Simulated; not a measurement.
**What a change does: single-point calculation on Pt**

System: Pt (2 atoms in the cell).
Method of run 1: DFT PBE, scalar-relativistic, plane waves, PAW, no spin polarisation.

The structure derives from a Materials Project entry. Text and figures count atoms from 1; the logs count them from 0 in places.

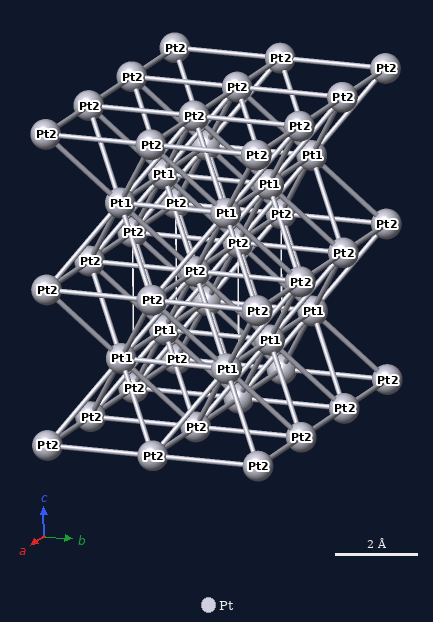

Fig. 1: The structure (ball-and-stick view of the reduced cell, repeated 3 × 2 × 2, seen slightly off an axis; atoms are numbered from 1 in the order of the input). Near neighbours in the crystal (not all of them lie inside the picture): Pt has 12 Pt at 2.78 to 2.84 Å.

**Input file, run 1**
```yaml
crystal:
  lattice:
    - [3.9364208148, 0.0, -0.0037581429]
    - [0.0, 5.5669422406, 1.15e-08]
    - [-1.9695643466, 1.3917355631, 1.4240715014]
  atoms:
    - { symbol: Pt, position: [0.0, 0.5, 0.0] }
    - { symbol: Pt, position: [0.0, 0.0, 0.0] }
basis:
  ecutwfc: 420
kpoints:
  mp_grid: { grid: [9, 6, 24] }
hamiltonian:
  xc: pbe
scf:
  occupations: { method: gaussian, width: 0.1 }
output:
  forces: true
  stress: true
  eigenvalues: true
```

Launched with:
```bash
dft run input.yaml --threads 8 --pin off --max-ram 20480MiB --backend cpu --events-out ev --progress --plain --runs-dir out
```

Hardware: 8 threads of Intel Xeon (Sapphire Rapids), 64 GiB of memory available, shared host.

**Output, shortened to warnings, some set-up lines, iterations and results (run 1)**
```
Basis set: ecut = 420 eV, 619 PW (Γ), exchange–correlation on 54×80×40 points (8 copies of the dense FFT grid, shifted against one another)
Symmetry: 4 space group operations
k-points: 650 of 1296
Initial density: superposition of atomic densities (neutral atoms: chi_scale 0, normalization atom), corrected by the library's trained network
[...]
SCF iter   1: F=—  HF=-25046.034377 eV  |F-HF|=—  |Δ(HF+E_count)|=         —  Δρ=3.90e-3  dr2=1.00e-3  ethr=1.77e-3  ⟨swp⟩=4.9  Hψ=54746  notcnv=0
SCF iter   2: F=—  HF=-25046.036640 eV  |F-HF|=—  |Δ(HF+E_count)|=   2.26e-3  Δρ=2.06e-3  dr2=2.78e-4  ethr=2.79e-6  ⟨swp⟩=3.2  Hψ=32547  notcnv=0
SCF iter   3: F=—  HF=-25046.036945 eV  |F-HF|=—  |Δ(HF+E_count)|=   3.05e-4  Δρ=2.05e-4  dr2=4.05e-6  ethr=7.72e-7  ⟨swp⟩=2.0  Hψ=19804  notcnv=0
SCF iter   4: F=—  HF=-25046.036945 eV  |F-HF|=—  |Δ(HF+E_count)|=   2.93e-7  Δρ=3.68e-5  dr2=3.08e-7  ethr=1.12e-8  ⟨swp⟩=2.2  Hψ=22092  notcnv=0
SCF iter   5: F=-25046.036945 eV  HF=-25046.036945 eV  |F-HF|=2.62e-9  |Δ(HF+E_count)|=   4.14e-8  Δρ=1.11e-5  dr2=3.23e-8  ethr=8.56e-10  ⟨swp⟩=2.4  Hψ=21129  notcnv=0
SCF iter   6: F=-25046.036945 eV  HF=-25046.036945 eV  |F-HF|=1.67e-10  |Δ(HF+E_count)|=  2.62e-10  Δρ=2.53e-6  dr2=1.10e-9  ethr=8.96e-11  ⟨swp⟩=2.0  Hψ=43921  notcnv=0
SCF 1 converged in 6 iterations: F = -25046.036945 eV  dr2 = 1.10e-9
SCF converged after 6 iterations
Free energy (F): -25046.036945 eV
Harris-Foulkes:  -25046.036945 eV  (|F-HF|=1.67e-10)
Internal energy: -25046.017149 eV  (E = F + TS)
E sigma→0 (E₀):  -25046.027047 eV
Entropy (-TS):   -0.019796 eV (-9.898 meV/atom)
Fermi energy:    22.398983 eV
--- Per-component energies (eV) ---
  E_band       = -287.080564
  E_kinetic    = 1274.353743
  E_local      = -3009.242460  (includes V_loc(G=0)·N_el)
  E_nonlocal   = 399.615104
  E_hartree    = 1115.095000
  E_xc         = -523.330839
  E_vxc        = -605.378117  (∫ρ·V_xc dr)
  E_paw        = -18907.820036  (= ΣΔE_a)
  E_vpaw       = -576.618688  (= ΣTr[D̂ρ^β])
  E_aug_tail   = 0.000409  (compensation charges beyond the density's cutoff)
  E_ewald      = -5394.688070
  E_smearing   = -0.019796  (= −TS)
  E_closure    = 0.000000  (closes the sum)
  Σ components = -25046.036945   (vs F -25046.036945, Δ=0.00e0)
--- Forces (eV/Å), atoms counted from 1 ---
  atom   1  Pt     0.00000000    -0.00000000     0.00000000
  atom   2  Pt     0.00000000     0.00000000     0.00000000
  max |Σ_I F_I| component: 1.26e-29 eV/Å
--- Stress (GPa, compression-positive) ---
        1.498446       0.000001      -0.035288
        0.000001       1.736694      -0.000000
       -0.035288      -0.000000      -0.027729
  P = ⅓ Tr σ = 1.0691 GPa (10.691 kbar)
```

The input of run 2 differs as follows (lines with − go, lines with + come):
```diff
+  max_iter: 50
+magnetization:
+  spin_polarized: true
+  initial_magnetization: 1
```

How does run 2 compare with run 1?

The energy is the same within 0.01 meV per atom. With spin allowed, the absolute moment of the cell comes to 0.00 μB. The SCF takes 11 iterations against 6. On the same kind of shared host run 2 took about 3.2 times as long. The two runs start from different initial densities, which also moves the count.

**Output, shortened to warnings, some set-up lines, iterations and results (run 2)**
```
WARN: the starting moments were not kept: the SCF closed with an absolute magnetisation of 4.9e-7 μB, where they sum to 1 μB in size (2 sites). That is at most 0.1 of that sum. Measured as dr2_m measures the in/out step, that magnetisation stands 6.6e-14 eV from none, at or under the dr2_threshold of 1.0e-7 eV: it is no larger than a step whose dr2_m would equal this threshold. The system may …
Basis set: ecut = 420 eV, 619 PW (Γ), exchange–correlation on 54×80×40 points (8 copies of the dense FFT grid, shifted against one another)
Symmetry: 4 space group operations
k-points: 650 of 1296
Initial density: superposition of atomic densities (chi_scale 0.1, normalization cell)
[...]
SCF iter   1: F=—  HF=-25046.302561 eV  |F-HF|=—  |Δ(HF+E_count)|=         —  Δρ=5.02e-2 (↑5.02e-2 ↓2.94e-2)  dr2=1.68e0  dr2_m=8.17e-2  M=0.262 μB ∫|m|=0.262 μB  β_m=0.30  …
SCF iter   2: F=—  HF=-25046.163653 eV  |F-HF|=—  |Δ(HF+E_count)|=   1.39e-1  Δρ=3.67e-2 (↑3.67e-2 ↓2.13e-2)  dr2=8.65e-1  dr2_m=4.67e-2  M=0.223 μB ∫|m|=0.223 μB  β_m=0.65  …
SCF iter   3: F=—  HF=-25046.041041 eV  |F-HF|=—  |Δ(HF+E_count)|=   1.23e-1  Δρ=5.32e-3 (↑5.15e-3 ↓5.32e-3)  dr2=1.03e-2  dr2_m=2.01e-3  M=0.075 μB ∫|m|=0.081 μB  β_m=0.82  …
SCF iter   4: F=—  HF=-25046.037375 eV  |F-HF|=—  |Δ(HF+E_count)|=   3.67e-3  Δρ=1.44e-3 (↑1.44e-3 ↓5.42e-4)  dr2=8.10e-4  dr2_m=1.70e-4  M=0.026 μB ∫|m|=0.029 μB  β_m=0.91  …
SCF iter   5: F=—  HF=-25046.036916 eV  |F-HF|=—  |Δ(HF+E_count)|=   4.59e-4  Δρ=5.58e-4 (↑3.56e-4 ↓5.58e-4)  dr2=3.58e-5  dr2_m=4.78e-5  M=0.012 μB ∫|m|=0.014 μB  β_m=0.96  …
SCF iter   6: F=—  HF=-25046.036942 eV  |F-HF|=—  |Δ(HF+E_count)|=   2.59e-5  Δρ=7.68e-5 (↑7.68e-5 ↓5.89e-5)  dr2=9.09e-7  dr2_m=6.68e-7  M=0.002 μB ∫|m|=0.002 μB  β_m=0.98  …
SCF iter   7: F=—  HF=-25046.036945 eV  |F-HF|=—  |Δ(HF+E_count)|=   3.21e-6  Δρ=3.08e-5 (↑3.08e-5 ↓2.93e-5)  dr2=2.38e-8  dr2_m=2.42e-7  M=0.001 μB ∫|m|=0.001 μB  β_m=0.99  …
SCF iter   8: F=—  HF=-25046.036945 eV  |F-HF|=—  |Δ(HF+E_count)|=   2.50e-8  Δρ=3.95e-6 (↑3.95e-6 ↓3.36e-6)  dr2=5.54e-9  dr2_m=1.90e-9  M=0.000 μB ∫|m|=0.000 μB  β_m=0.99  …
SCF iter   9: F=—  HF=-25046.036945 eV  |F-HF|=—  |Δ(HF+E_count)|=   2.28e-9  Δρ=1.94e-6 (↑8.85e-7 ↓1.94e-6)  dr2=8.12e-10  dr2_m=4.56e-10  M=0.000 μB ∫|m|=0.000 μB  β_m=1.00 …
SCF iter  10: F=—  HF=-25046.036945 eV  |F-HF|=—  |Δ(HF+E_count)|=  1.09e-10  Δρ=2.21e-7 (↑2.01e-7 ↓2.21e-7)  dr2=3.64e-11  dr2_m=1.21e-13  M=-0.000 μB ∫|m|=0.000 μB  …
SCF iter  11: F=-25046.036945 eV  HF=-25046.036945 eV  |F-HF|=0.00e0  |Δ(HF+E_count)|=  7.28e-12  Δρ=4.30e-8 (↑4.30e-8 ↓4.23e-8)  dr2=9.08e-13  dr2_m=1.27e-14  M=-0.000 μB …
SCF 1 converged in 11 iterations: F = -25046.036945 eV  dr2 = 9.08e-13
WARN: the starting moments were not kept: the SCF closed with an absolute magnetisation of 4.9e-7 μB, where they sum to 1 μB in size (2 sites). That is at most 0.1 of that sum. Measured as dr2_m measures the in/out step, that magnetisation stands 6.6e-14 eV from none, at or under the dr2_threshold …
SCF converged after 11 iterations
Magnetization: -0.0000 μB (18.0000 up, 18.0000 down)
Absolute magnetization: 0.0000 μB (∫|ρ↑−ρ↓|, with the PAW one-centre terms)
Spin contamination: 0.0000 ħ² per cell (⟨S²⟩ above its minimum at these occupations)
Per-site moments (μB) at R_I (Å): [(-2.364745692250105e-7, 1.1481818371237502), (-2.364745692250105e-7, 1.1481818371237502)]
Free energy (F): -25046.036945 eV
Harris-Foulkes:  -25046.036945 eV  (|F-HF|=0.00e0)
Internal energy: -25046.017148 eV  (E = F + TS)
E sigma→0 (E₀):  -25046.027047 eV
Entropy (-TS):   -0.019796 eV (-9.898 meV/atom)
Fermi energy:    22.398982 eV
--- Per-component energies (eV) ---
  E_band       = -287.080450
  E_kinetic    = 1274.353653
  E_local      = -3009.241971  (includes V_loc(G=0)·N_el)
  E_nonlocal   = 399.614932
  E_hartree    = 1115.094681
  E_xc         = -523.330844
  E_vxc        = -605.378127  (∫ρ·V_xc dr)
  E_paw        = -18907.819938  (= ΣΔE_a)
  E_vpaw       = -576.618712  (= ΣTr[D̂ρ^β])
[...]
```

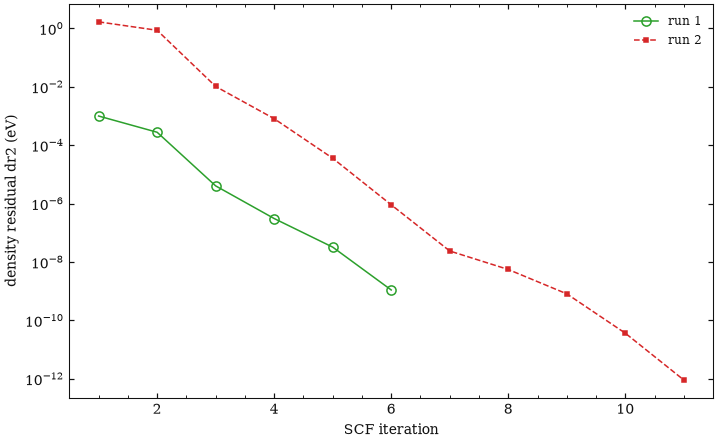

Fig. 2: Convergence of the two runs: density residual dr2 against the SCF iteration. Run 1 takes 6 iterations in all, and run 2 takes 11.

**The two runs side by side**

| quantity | run 1 | run 2 |
| --- | --- | --- |
| outcome | converged | converged |
| free energy per atom (eV) | −12523.0185 | −12523.0185 |
| energy per atom, smearing taken to zero (eV) | −12523.0135 | −12523.0135 |
| gap on the mesh (eV) | 0.00 | 0.00 |
| pressure (GPa) | 1.07 | 1.07 |
| largest force (eV/Å) | 0.000 | 0.000 |
| SCF iterations | 6 | 11 |
| irreducible k-points | 650 | 650 |
| plane waves at Γ | 619 | 619 |
| net moment of the cell (μB) | – | 0.00 |
| absolute moment of the cell (μB) | – | 0.00 |
| wall time (shared host) | 2.1 s | 6.8 s |

For run 1: Spin–orbit coupling is left out, which matters for Pt. For run 2: A setting was made wrong on purpose: a spin that needn't suit the system (`magnetization`). It hardly changed the energy here: the run converged to that of the sound run within 1 meV per atom. Warnings: starting moments were lost or changed.
